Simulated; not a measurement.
**WTe$_{2}$: geometry relaxation (part 1 of 2)**

WTe$_{2}$ (6 atoms in the cell), computed with DFT, PBE, dispersion d3bjatm, plane waves, PAW, no spin polarisation.

The structure derives from a Materials Project entry.

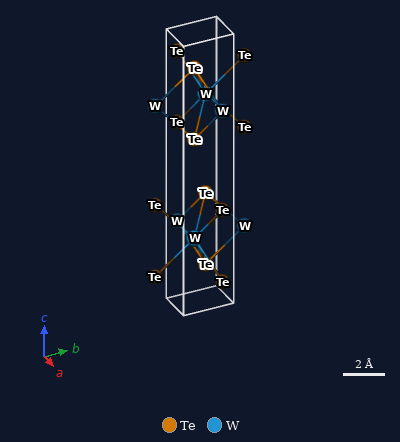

Figure 1. The input geometry (ball-and-stick view of the cell of the calculation, seen slightly off an axis; neighbours outside the cell are drawn fainter). Near neighbours in the crystal (not all of them lie inside the picture): Te has 3 W at 2.72 Å; W has 6 Te at 2.72 Å.

Input
```yaml
crystal:
  lattice:
    - [3.4649762303, 0.0, 0.0]
    - [-1.7324881151, 3.0007574389, 0.0]
    - [0.0, 0.0, 13.8274071662]
  atoms:
    - { symbol: Te, position: [0.3333333333, 0.6666666667, 0.3828196118] }
    - { symbol: Te, position: [0.6666666667, 0.3333333333, 0.6171803882] }
    - { symbol: Te, position: [0.6666666667, 0.3333333333, 0.8828196118] }
    - { symbol: Te, position: [0.3333333333, 0.6666666667, 0.1171803882] }
    - { symbol: W, position: [0.3333333333, 0.6666666667, 0.75] }
    - { symbol: W, position: [0.6666666667, 0.3333333333, 0.25] }
basis:
  ecutwfc: "350 eV"
kpoints:
  mp_grid: { grid: [9, 9, 2] }
hamiltonian:
  xc: pbe
  dispersion: d3bjatm
scf:
  occupations: { method: gaussian, width: 0.02 }
output:
  forces: true
  eigenvalues: true
  stress: true
relax:
  adjacent_minimum: "off"
  f_tol: 0.008
  max_steps: 40
  cell: { stress_tol: 0.015, fix: [a, b, gamma] }
```

Machine: 1 thread of Intel Xeon (Granite Rapids), 192 GiB of memory available, shared host.

Launch command:
```bash
dft run input.yaml --threads 1 --pin off --max-ram 2560MiB --backend cpu --events-out ev --progress --plain --runs-dir out
```

The program's output
```
Warning: basis.ecutwfc = 350 eV is below the records' recommended 420 eV, and the density's cutoff is lower with it unless basis.ecutrho_ratio is high enough to keep the records' density cutoff: compare with a run at a higher cutoff
The last accepted step is kept in [file] (removed where the run ends without a failure and the disk answers)
Engine: dft, x86_64-unknown-linux-gnu
Pseudopotentials: kind: paw
Pseudopotential: Te, paw, valence charge 16, recommended cutoff 420 eV (normal), Te.paw
Pseudopotential: W, paw, valence charge 14, recommended cutoff 420 eV (normal), W.paw
Functional definition: PBE
  parameter kappa = 0.804
  parameter beta = 0.06672455060314922
  exchange = pbe_x(kappa = kappa, mu = beta*pi^2/3)
  correlation = pbe_c(beta = beta)
Crystal: 6 atoms, lattice volume = 143.771 Å³
Basis set: ecut = 350 eV, 2095 PW (Γ), exchange–correlation on 48×48×180 points (8 copies of the dense FFT grid, shifted against one another)
Bands: 56, of which v1, the nominal top of the filled ones, is band 46 counted from 1 (45 counted from 0)
Symmetry: 24 space group operations
Space group: P63/mmc (ITA 194), of the structure as read, at distance tolerance 5.2e-5 Å
k-points: 24 of 162
Non-local potential: Te, projectors of the file, l = 0: 2, l = 1: 2, l = 2: 2, l = 3: 2
Non-local potential: W, projectors of the file, l = 0: 3, l = 1: 2, l = 2: 2, l = 3: 1
PAW form: soft (Blöchl's): semilocal exchange-correlation on the pseudo side does not see the compensation charge
PAW one-centre angular grid: Te, 590 points (default); XC on 64 Gauss nodes
PAW one-centre angular grid: W, 590 points (default); XC on 64 Gauss nodes
Initial density: superposition of atomic densities (neutral atoms: chi_scale 0, normalization atom), corrected by the library's trained network
Initial wavefunctions: pseudopotential atomic-orbital guess
Functional: x = pbe(κ = 0.804, μ = 0.2195149727645171), c = pbe(β = 0.06672455060314922)
SCF iter   1: F=—  HF=-48692.732894 eV  |F-HF|=—  |Δ(HF+E_count)|=         —  Δρ=4.10e-3  dr2=7.58e-3  ethr=1.77e-3  ⟨swp⟩=7.5  Hψ=5920  notcnv=0
preconditioner: auto → Resta (q_TF=auto, 2.533 Å⁻¹)  ε∞=6.6  [insulator: Δε(μ)=0.768 eV  Ē_g=7.882 eV  σ=0.020 eV  W_gap=1.00  n_scr=52 (ndim 8)  ℏωp=18.6 eV  f_vac=0.012  D(μ)=0.00/eV (n_scr^D=0)  ε∞_Penn≈6.6]
SCF iter   2: F=—  HF=-48692.740336 eV  |F-HF|=—  |Δ(HF+E_count)|=   7.44e-3  Δρ=2.39e-3  dr2=2.86e-3  ethr=8.24e-6  ⟨swp⟩=2.0  Hψ=2791  notcnv=0  defer=68
SCF iter   3: F=—  HF=-48692.744596 eV  |F-HF|=—  |Δ(HF+E_count)|=   4.26e-3  Δρ=5.53e-4  dr2=1.32e-3  ethr=3.11e-6  ⟨swp⟩=2.0  Hψ=1874  notcnv=0  defer=68
SCF iter   4: F=—  HF=-48692.744500 eV  |F-HF|=—  |Δ(HF+E_count)|=   9.57e-5  Δρ=1.43e-4  dr2=3.07e-5  ethr=1.44e-6  ⟨swp⟩=2.0  Hψ=1419  notcnv=0  defer=68
SCF iter   5: F=—  HF=-48692.744546 eV  |F-HF|=—  |Δ(HF+E_count)|=   4.59e-5  Δρ=4.45e-5  dr2=4.60e-6  ethr=3.34e-8  ⟨swp⟩=2.0  Hψ=1703  notcnv=0  defer=68
SCF iter   6: F=—  HF=-48692.744550 eV  |F-HF|=—  |Δ(HF+E_count)|=   4.00e-6  Δρ=1.62e-5  dr2=8.71e-7  ethr=5.00e-9  ⟨swp⟩=2.0  Hψ=1695  notcnv=0  defer=68
SCF iter   7: F=—  HF=-48692.744550 eV  |F-HF|=—  |Δ(HF+E_count)|=   7.79e-8  Δρ=6.03e-6  dr2=1.12e-7  ethr=9.46e-10  ⟨swp⟩=2.0  Hψ=1561  notcnv=0  defer=68
SCF iter   8: F=-48692.744550 eV  HF=-48692.744550 eV  |F-HF|=2.04e-10  |Δ(HF+E_count)|=   3.59e-9  Δρ=1.11e-6  dr2=1.91e-9  ethr=1.09e-10  ⟨swp⟩=9.0  Hψ=4884  notcnv=0
SCF 1 converged in 8 iterations: F = -48692.744550 eV  dr2 = 1.91e-9
  greatest PAW one-centre occupation: 0.999 electrons in one spin orbital (limit 2), on the W atom at site 5 (counted from 0), in its partial waves of l = 0
relax step   1: F+E_penalty+E_count = -48692.74454982 eV  Δ(F+E_penalty+E_count) = +0.000e0 eV  max|allowed force component| = 5.895e-2 eV/Å  Δτ_max = 0.0000 Å  P = +1.836 GPa  Ω = 143.771 Å³  fix = [a, b, gamma]  reactions: a +2.338, b +2.338 GPa  (8 SCF iters, dr2 threshold 1.00e-7 eV, accepted)
Crystal: 6 atoms, lattice volume = 145.405 Å³
Basis set: ecut = 350 eV, 2143 PW (Γ), exchange–correlation on 48×48×180 points (8 copies of the dense FFT grid, shifted against one another)
Initial density: handed on by an earlier stage of this run
Initial wavefunctions: those handed on with the density
iter 1 solved again at ethr=4.92e-6 eV; its pass at ethr=3.10e-3 eV (dr2=4.52e-3 eV) is discarded
SCF iter   1: F=—  HF=-48692.740593 eV  |F-HF|=—  |Δ(HF+E_count)|=         —  Δρ=1.00e-3  dr2=3.97e-3  ethr=4.92e-6  ⟨swp⟩=2.8  Hψ=6234  notcnv=0
preconditioner: auto → Resta (q_TF=auto, 2.528 Å⁻¹)  ε∞=6.6  [insulator: Δε(μ)=0.746 eV  Ē_g=7.823 eV  σ=0.020 eV  W_gap=1.00  n_scr=52 (ndim 8)  ℏωp=18.5 eV  f_vac=0.010  D(μ)=0.00/eV (n_scr^D=0)  ε∞_Penn≈6.6]
SCF iter   2: F=—  HF=-48692.740102 eV  |F-HF|=—  |Δ(HF+E_count)|=   4.90e-4  Δρ=4.59e-4  dr2=4.18e-4  ethr=4.31e-6  ⟨swp⟩=2.0  Hψ=1578  notcnv=0
SCF iter   3: F=—  HF=-48692.740030 eV  |F-HF|=—  |Δ(HF+E_count)|=   7.18e-5  Δρ=2.65e-4  dr2=1.22e-4  ethr=4.54e-7  ⟨swp⟩=2.0  Hψ=1500  notcnv=0
SCF iter   4: F=—  HF=-48692.740018 eV  |F-HF|=—  |Δ(HF+E_count)|=   1.22e-5  Δρ=1.12e-4  dr2=2.30e-5  ethr=1.33e-7  ⟨swp⟩=1.2  Hψ=1354  notcnv=0
SCF iter   5: F=—  HF=-48692.740015 eV  |F-HF|=—  |Δ(HF+E_count)|=   2.71e-6  Δρ=2.33e-5  dr2=1.45e-6  ethr=2.50e-8  ⟨swp⟩=2.0  Hψ=1743  notcnv=0
SCF iter   6: F=-48692.740016 eV  HF=-48692.740016 eV  |F-HF|=2.13e-8  |Δ(HF+E_count)|=   4.65e-7  Δρ=5.58e-6  dr2=8.04e-8  ethr=6.52e-10  ⟨swp⟩=5.8  Hψ=4950  notcnv=0
SCF 2 converged in 6 iterations: F = -48692.740016 eV  dr2 = 8.04e-8
relax step   2: F+E_penalty+E_count = -48692.74001597 eV  Δ(F+E_penalty+E_count) = +4.534e-3 eV  max|allowed force component| = 1.489e-1 eV/Å  Δτ_max = 0.0045 Å  P = +0.520 GPa  Ω = 145.405 Å³  energy of the carried Pulay correction = -2.050e-3 eV  fix = [a, b, gamma]  (6 SCF iters, dr2 threshold 6.00e-7 eV, rejected (line search))
Crystal: 6 atoms, lattice volume = 144.563 Å³
iter 1 solved again at ethr=2.41e-6 eV; its pass at ethr=3.10e-3 eV (dr2=2.22e-3 eV) is discarded
SCF iter   1: F=—  HF=-48692.745343 eV  |F-HF|=—  |Δ(HF+E_count)|=         —  Δρ=7.16e-4  dr2=2.23e-3  ethr=2.41e-6  ⟨swp⟩=2.7  Hψ=5991  notcnv=0
preconditioner: auto → Resta (q_TF=auto, 2.530 Å⁻¹)  ε∞=6.6  [insulator: Δε(μ)=0.764 eV  Ē_g=7.857 eV  σ=0.020 eV  W_gap=1.00  n_scr=52 (ndim 8)  ℏωp=18.5 eV  f_vac=0.010  D(μ)=0.00/eV (n_scr^D=0)  ε∞_Penn≈6.6]
SCF iter   2: F=—  HF=-48692.745105 eV  |F-HF|=—  |Δ(HF+E_count)|=   2.38e-4  Δρ=3.55e-4  dr2=5.14e-4  ethr=2.41e-6  ⟨swp⟩=1.0  Hψ=1345  notcnv=0
SCF iter   3: F=—  HF=-48692.745031 eV  |F-HF|=—  |Δ(HF+E_count)|=   7.44e-5  Δρ=5.44e-5  dr2=6.32e-6  ethr=5.59e-7  ⟨swp⟩=2.0  Hψ=1446  notcnv=0
SCF iter   4: F=—  HF=-48692.745035 eV  |F-HF|=—  |Δ(HF+E_count)|=   4.01e-6  Δρ=1.74e-5  dr2=6.72e-7  ethr=6.87e-9  ⟨swp⟩=2.5  Hψ=2096  notcnv=0
SCF iter   5: F=—  HF=-48692.745035 eV  |F-HF|=—  |Δ(HF+E_count)|=   2.12e-7  Δρ=5.06e-6  dr2=5.17e-8  ethr=7.31e-10  ⟨swp⟩=2.0  Hψ=1908  notcnv=0
SCF iter   6: F=—  HF=-48692.745035 eV  |F-HF|=—  |Δ(HF+E_count)|=   3.32e-8  Δρ=1.30e-6  dr2=4.00e-9  ethr=5.62e-11  ⟨swp⟩=2.0  Hψ=1732  notcnv=0
SCF iter   7: F=—  HF=-48692.745035 eV  |F-HF|=—  |Δ(HF+E_count)|=   4.32e-9  Δρ=2.79e-7  dr2=1.19e-10  ethr=4.35e-12  ⟨swp⟩=2.0  Hψ=1765  notcnv=0
SCF iter   8: F=—  HF=-48692.745035 eV  |F-HF|=—  |Δ(HF+E_count)|=  1.38e-10  Δρ=6.64e-8  dr2=7.96e-12  ethr=1.00e-12  ⟨swp⟩=1.8  Hψ=1462  notcnv=0
SCF iter   9: F=-48692.745035 eV  HF=-48692.745035 eV  |F-HF|=2.91e-11  |Δ(HF+E_count)|=  7.28e-12  Δρ=1.87e-8  dr2=7.31e-13  ethr=1.00e-12  ⟨swp⟩=5.9  Hψ=5230  notcnv=0
SCF 3 converged in 9 iterations: F = -48692.745035 eV  dr2 = 7.31e-13
relax step   3: F+E_penalty+E_count = -48692.74503491 eV  Δ(F+E_penalty+E_count) = -4.851e-4 eV  max|allowed force component| = 7.782e-3 eV/Å  Δτ_max = 0.0054 Å  P = +1.407 GPa  Ω = 144.563 Å³  energy of the carried Pulay correction = -9.965e-4 eV  fix = [a, b, gamma]  reactions: a +2.079, b +2.079 GPa  (9 SCF iters, accepted)
Crystal: 6 atoms, lattice volume = 144.564 Å³
iter 1 solved again at ethr=1.45e-8 eV; its pass at ethr=3.10e-3 eV (dr2=1.33e-5 eV) is discarded
SCF iter   1: F=—  HF=-48692.745044 eV  |F-HF|=—  |Δ(HF+E_count)|=         —  Δρ=5.96e-5  dr2=1.28e-5  ethr=1.45e-8  ⟨swp⟩=2.0  Hψ=4687  notcnv=0
preconditioner: auto → Resta (q_TF=auto, 2.530 Å⁻¹)  ε∞=6.6  [insulator: Δε(μ)=0.762 eV  Ē_g=7.859 eV  σ=0.020 eV  W_gap=1.00  n_scr=52 (ndim 8)  ℏωp=18.5 eV  f_vac=0.010  D(μ)=0.00/eV (n_scr^D=0)  ε∞_Penn≈6.6]
SCF iter   2: F=—  HF=-48692.745052 eV  |F-HF|=—  |Δ(HF+E_count)|=   7.52e-6  Δρ=3.21e-5  dr2=3.50e-6  ethr=1.39e-8  ⟨swp⟩=1.0  Hψ=1344  notcnv=0
SCF iter   3: F=—  HF=-48692.745040 eV  |F-HF|=—  |Δ(HF+E_count)|=   1.17e-5  Δρ=3.12e-6  dr2=1.13e-8  ethr=3.81e-9  ⟨swp⟩=2.0  Hψ=1461  notcnv=0
iter 4 did not close the SCF: its close was put off for the readings that it lacked (scf_convergence_deferred on its scf_iter line)
SCF iter   4: F=-48692.745040 eV  HF=-48692.745040 eV  |F-HF|=1.09e-10  |Δ(HF+E_count)|=   7.24e-9  Δρ=5.74e-7  dr2=4.08e-10  ethr=1.23e-11  ⟨swp⟩=2.9  Hψ=2915  notcnv=0
iter 5 did not close the SCF: its close was put off for the readings that it lacked (scf_convergence_deferred on its scf_iter line)
SCF iter   5: F=-48692.745040 eV  HF=-48692.745040 eV  |F-HF|=1.46e-11  |Δ(HF+E_count)|=  1.53e-10  Δρ=1.31e-7  dr2=2.87e-11  ethr=1.00e-12  ⟨swp⟩=2.3  Hψ=1613  notcnv=0
SCF iter   6: F=-48692.745040 eV  HF=-48692.745040 eV  |F-HF|=7.28e-12  |Δ(HF+E_count)|=    0.00e0  Δρ=3.95e-8  dr2=3.68e-12  ethr=1.00e-12  ⟨swp⟩=1.6  Hψ=3023  notcnv=0
SCF 4 converged in 6 iterations: F = -48692.745040 eV  dr2 = 3.68e-12
relax step   4: F+E_penalty+E_count = -48692.74504009 eV  Δ(F+E_penalty+E_count) = -5.186e-6 eV  max|allowed force component| = 3.002e-3 eV/Å  Δτ_max = 0.0007 Å  P = +1.360 GPa  Ω = 144.564 Å³  energy of the carried Pulay correction = -9.980e-4 eV  fix = [a, b, gamma]  reactions: a +2.047, b +2.047 GPa  (6 SCF iters, dr2 threshold 1.01e-8 eV, accepted)
Initial wavefunctions: pseudopotential atomic-orbital guess (no wavefunctions were taken with the density)
iter 1 solved again at ethr=6.11e-8 eV; its pass at ethr=3.10e-3 eV (dr2=5.62e-5 eV) is discarded
SCF iter   1: F=—  HF=-48692.746073 eV  |F-HF|=—  |Δ(HF+E_count)|=         —  Δρ=7.16e-5  dr2=3.17e-7  ethr=6.11e-8  ⟨swp⟩=3.6  Hψ=9272  notcnv=0
SCF iter   2: F=—  HF=-48692.746112 eV  |F-HF|=—  |Δ(HF+E_count)|=   3.87e-5  Δρ=3.63e-5  dr2=7.88e-8  ethr=3.45e-10  ⟨swp⟩=3.0  Hψ=2715  notcnv=0
SCF iter   3: F=—  HF=-48692.746128 eV  |F-HF|=—  |Δ(HF+E_count)|=   1.57e-5  Δρ=4.18e-6  dr2=2.02e-9  ethr=8.57e-11  ⟨swp⟩=2.5  Hψ=2258  notcnv=0
SCF iter   4: F=—  HF=-48692.746128 eV  |F-HF|=—  |Δ(HF+E_count)|=   1.89e-7  Δρ=3.18e-7  dr2=5.83e-11  ethr=2.20e-12  ⟨swp⟩=2.0  Hψ=1772  notcnv=0
iter 5 did not close the SCF: its close was put off for the readings that it lacked (scf_convergence_deferred on its scf_iter line)
SCF iter   5: F=-48692.746128 eV  HF=-48692.746128 eV  |F-HF|=7.28e-12  |Δ(HF+E_count)|=  7.79e-10  Δρ=3.84e-8  dr2=3.66e-12  ethr=1.00e-12  ⟨swp⟩=1.0  Hψ=1344  notcnv=0
iter 6 did not close the SCF: its close was put off for the readings that it lacked (scf_convergence_deferred on its scf_iter line)
SCF iter   6: F=-48692.746128 eV  HF=-48692.746128 eV  |F-HF|=2.18e-11  |Δ(HF+E_count)|=    0.00e0  Δρ=1.25e-8  dr2=3.95e-13  ethr=1.00e-12  ⟨swp⟩=1.0  Hψ=1344  notcnv=0
iter 7 did not close the SCF: its close was put off for the readings that it lacked (scf_convergence_deferred on its scf_iter line)
SCF iter   7: F=-48692.746128 eV  HF=-48692.746128 eV  |F-HF|=2.91e-11  |Δ(HF+E_count)|=  2.91e-11  Δρ=4.49e-9  dr2=3.25e-14  ethr=1.00e-12  ⟨swp⟩=1.0  Hψ=1344  notcnv=0
iter 8 did not close the SCF: its close was put off for the readings that it lacked (scf_convergence_deferred on its scf_iter line)
SCF iter   8: F=-48692.746128 eV  HF=-48692.746128 eV  |F-HF|=1.46e-11  |Δ(HF+E_count)|=  7.28e-12  Δρ=1.05e-9  dr2=2.76e-15  ethr=1.00e-12  ⟨swp⟩=1.0  Hψ=1344  notcnv=0
SCF iter   9: F=-48692.746128 eV  HF=-48692.746128 eV  |F-HF|=1.46e-11  |Δ(HF+E_count)|=    0.00e0  Δρ=2.50e-10  dr2=1.17e-16  ethr=1.00e-12  ⟨swp⟩=2.8  Hψ=3304  notcnv=0
SCF 5 converged in 9 iterations: F = -48692.746128 eV  dr2 = 1.17e-16
relax step   5: F+E_penalty+E_count = -48692.74612799 eV  Δ(F+E_penalty+E_count) = -1.088e-3 eV  max|allowed force component| = 3.039e-3 eV/Å  Δτ_max = 0.0000 Å  P = +1.380 GPa  Ω = 144.564 Å³  fix = [a, b, gamma]  reactions: a +2.055, b +2.055 GPa  stress off target by 3.06e-2 GPa on what of the cell is left free  SCF on the basis re-selected at this cell (its energy is not comparable with the rows above)  (9 SCF iters)
basis re-selected at this cell: Δ(F+E_penalty+E_count) = -1.088e-3 eV, ΔP = +0.020 GPa vs the last step (what re-selecting the basis moved, of the pressure what is left beyond the Pulay correction that the steps carried, after the strain that the cell walked since its last selection, with what the two solves' SCF thresholds leave and, on support functions, any second-order correction that the steps lacked; it is no measure of the basis error at this ecutwfc). This SCF's stress stands 3.06e-2 GPa from its target on what of the cell is left free (relax.cell.stress_tol is 1.50e-2 GPa) and its largest allowed force component is 3.04e-3 eV/Å (relax.f_tol is 8.00e-3 eV/Å): not within both, so this SCF does not close the relaxation
Crystal: 6 atoms, lattice volume = 144.664 Å³
iter 1 solved again at ethr=6.78e-9 eV; its pass at ethr=3.10e-3 eV (dr2=6.23e-6 eV) is discarded
SCF iter   1: F=—  HF=-48692.746011 eV  |F-HF|=—  |Δ(HF+E_count)|=         —  Δρ=6.98e-5  dr2=6.11e-6  ethr=6.78e-9  ⟨swp⟩=3.0  Hψ=6034  notcnv=0
preconditioner: auto → Resta (q_TF=auto, 2.530 Å⁻¹)  ε∞=6.6  [insulator: Δε(μ)=0.763 eV  Ē_g=7.858 eV  σ=0.020 eV  W_gap=1.00  n_scr=52 (ndim 8)  ℏωp=18.5 eV  f_vac=0.010  D(μ)=0.00/eV (n_scr^D=0)  ε∞_Penn≈6.6]
SCF iter   2: F=—  HF=-48692.746018 eV  |F-HF|=—  |Δ(HF+E_count)|=   7.45e-6  Δρ=3.71e-5  dr2=1.30e-6  ethr=6.64e-9  ⟨swp⟩=2.0  Hψ=1418  notcnv=0
SCF iter   3: F=—  HF=-48692.746018 eV  |F-HF|=—  |Δ(HF+E_count)|=   8.24e-8  Δρ=1.78e-5  dr2=4.12e-7  ethr=1.41e-9  ⟨swp⟩=2.3  Hψ=1616  notcnv=0
SCF iter   4: F=—  HF=-48692.746018 eV  |F-HF|=—  |Δ(HF+E_count)|=   1.58e-8  Δρ=2.67e-6  dr2=1.73e-8  ethr=4.47e-10  ⟨swp⟩=2.1  Hψ=1584  notcnv=0
SCF iter   5: F=-48692.746018 eV  HF=-48692.746018 eV  |F-HF|=1.37e-9  |Δ(HF+E_count)|=   3.45e-9  Δρ=1.03e-6  dr2=2.27e-9  ethr=2.55e-12  ⟨swp⟩=3.8  Hψ=5638  notcnv=0
SCF 6 converged in 5 iterations: F = -48692.746018 eV  dr2 = 2.27e-9
relax step   6: F+E_penalty+E_count = -48692.74601803 eV  Δ(F+E_penalty+E_count) = +1.100e-4 eV  max|allowed force component| = 8.166e-5 eV/Å  Δτ_max = 0.0013 Å  P = +1.369 GPa  Ω = 144.664 Å³  energy of the carried Pulay correction = -1.288e-4 eV  fix = [a, b, gamma]  reactions: a +2.052, b +2.052 GPa  (5 SCF iters, dr2 threshold 2.35e-9 eV, accepted)
iter 1 solved again at ethr=5.84e-8 eV; its pass at ethr=3.10e-3 eV (dr2=5.37e-5 eV) is discarded
SCF iter   1: F=—  HF=-48692.746141 eV  |F-HF|=—  |Δ(HF+E_count)|=         —  Δρ=8.86e-5  dr2=2.85e-7  ethr=5.84e-8  ⟨swp⟩=3.6  Hψ=9278  notcnv=0
SCF iter   2: F=—  HF=-48692.746208 eV  |F-HF|=—  |Δ(HF+E_count)|=   6.69e-5  Δρ=4.49e-5  dr2=7.41e-8  ethr=3.10e-10  ⟨swp⟩=2.0  Hψ=1752  notcnv=0
SCF iter   3: F=—  HF=-48692.746233 eV  |F-HF|=—  |Δ(HF+E_count)|=   2.51e-5  Δρ=5.38e-7  dr2=3.21e-10  ethr=8.05e-11  ⟨swp⟩=2.0  Hψ=1601  notcnv=0
SCF iter   4: F=—  HF=-48692.746233 eV  |F-HF|=—  |Δ(HF+E_count)|=   2.03e-9  Δρ=2.12e-7  dr2=1.57e-10  ethr=1.00e-12  ⟨swp⟩=2.0  Hψ=1581  notcnv=0
SCF iter   5: F=—  HF=-48692.746233 eV  |F-HF|=—  |Δ(HF+E_count)|=  1.16e-10  Δρ=1.52e-7  dr2=8.80e-11  ethr=1.00e-12  ⟨swp⟩=1.1  Hψ=1347  notcnv=0
SCF iter   6: F=-48692.746233 eV  HF=-48692.746233 eV  |F-HF|=7.28e-12  |Δ(HF+E_count)|=  7.28e-12  Δρ=3.50e-8  dr2=1.05e-12  ethr=1.00e-12  ⟨swp⟩=5.0  Hψ=5760  notcnv=0
SCF 7 converged in 6 iterations: F = -48692.746233 eV  dr2 = 1.05e-12
relax step   7: F+E_penalty+E_count = -48692.74623300 eV  Δ(F+E_penalty+E_count) = -2.150e-4 eV  max|allowed force component| = 9.379e-5 eV/Å  Δτ_max = 0.0000 Å  P = +1.370 GPa  Ω = 144.664 Å³  fix = [a, b, gamma]  reactions: a +2.052, b +2.052 GPa  stress off target by 7.22e-3 GPa on what of the cell is left free  SCF on the basis re-selected at this cell (its energy is not comparable with the rows above)  (6 SCF iters)
```

Run time: the run behind this (6 atoms in its input) needed 32 s of wall time on one thread of Intel Xeon 6975P-C (Granite Rapids). The machine was shared, and the program was a development build.
